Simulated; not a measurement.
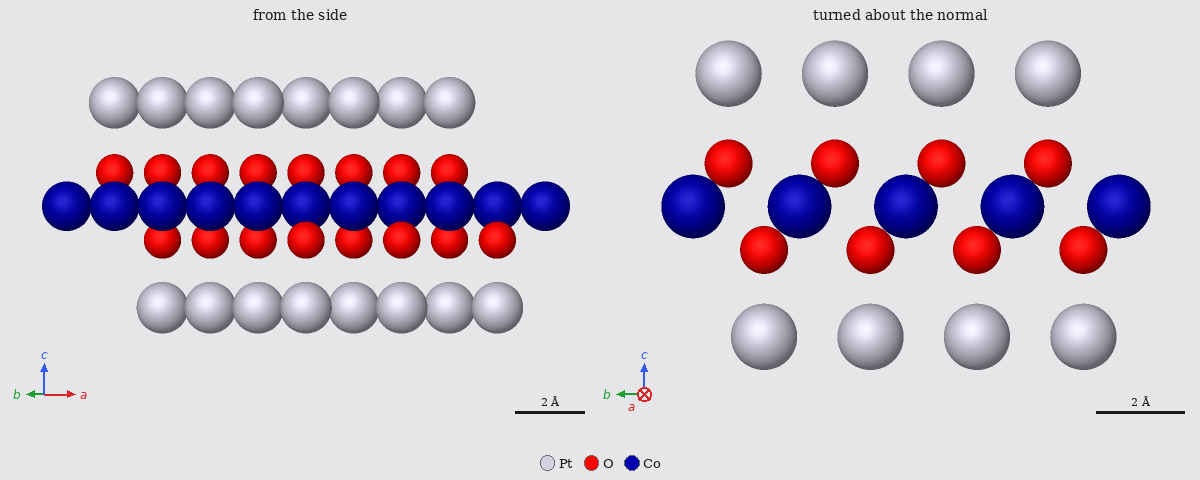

A spheres-only picture of a periodic slab, seen from the side and turned about the normal. The surface normal points up in side views; the vacuum is left out. 3×4 cells are drawn in the plane, with atoms at the edges repeated.

The cell holds 1 Co, 2 Pt, 2 O. The slab was cut from bulk CoPtO2 (R-3m).

Give the termination of both faces.

Answer. The top face ends in Pt, the bottom face in Pt. The two faces are alike.

What is the thickness of the slab?

Answer. About 6 Å from the lowest to the highest atom.

Count the planes and say what each contains, starting at the top.

Answer. Five planes: Pt / O / Co / O / Pt.

What facet is shown?

Answer. (0 0 1).

The initial geometry was a structure based on an entry of the Materials Project, from which, or from its relaxed cell, a slab was cut. The atoms were relaxed in a fixed cell with the program, DFT PBEsol, scalar-relativistic, plane waves, PAW, but for two held in place.

Some atoms or directions were held in place while the rest relaxed, and force components of up to 0.6 eV/Å remain.

A run of the PBEsol relaxation behind this (5 atoms in its input) took 33 s (wall time) on 2 threads of Arm Neoverse V2, with a peak memory of 0.45 GiB. Launch command: `dft run input.yaml --threads 2 --pin off --max-ram 5120MiB --backend cpu --events-out ev --progress --plain --runs-dir out`. The host was shared, so the time is rough. The program was a development build.
